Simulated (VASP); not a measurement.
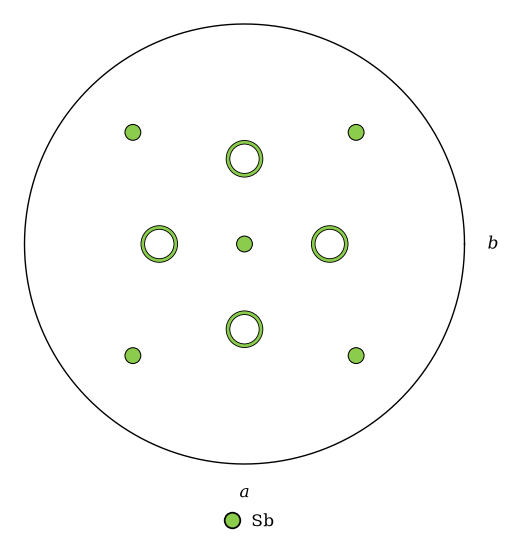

Crystal: HfSb₂, the geometry relaxed with VASP Kohn-Sham DFT of a periodic cell, r2SCAN with D3(BJ), VASP PAW PBE potentials, recommended (VASP). Directions from one hafnium atom at (1/2, 0, 0.265) to its bonded neighbours, in stereographic projection down c (filled: above the plane of the page or in it, open: below). Symmetry computed with spglib at a tolerance of 0.002 Å; standard conventional cell.

Neighbours are counted up to 3.83 Å for Sb.

```
Hf Sb
1.0
     4.10006    0.00000    0.00000
     0.00000    4.10006    0.00000
     0.00000    0.00000    8.48115
Hf Sb
2 4
Direct
  0.50000 0.00000 0.26516
  0.00000 0.50000 0.73484
  0.50000 0.50000 0.00000
  0.00000 0.00000 0.00000
  0.50000 0.00000 0.61928
  0.00000 0.50000 0.38072
```

How many neighbours are there, and at what angles?

9: 1 Sb at 3.00 Å, 4 Sb at 3.04 Å, 4 Sb at 3.06 Å. Angles between bonds: 57° (4×), 71° (4×), 78° (8×), 84° (4×), 85° (2×), 133° (8×), 138° (4×), 143° (2×).

What is the site's symmetry in the crystal?

Point group 4mm (C4v), order 8: one fourfold axis, four mirror planes. In P4/nmm, No. 129, origin choice 1 this is Wyckoff position 2c.

The r2SCAN+D3(BJ) cell relaxation behind this (6 atoms in its input) took 11 min (wall time) on one MPI rank of Intel Xeon 6975P-C (Granite Rapids). The command was `mpirun -np 1 vasp_std > vasp.out`. The host was shared with other jobs, which can slow a run.
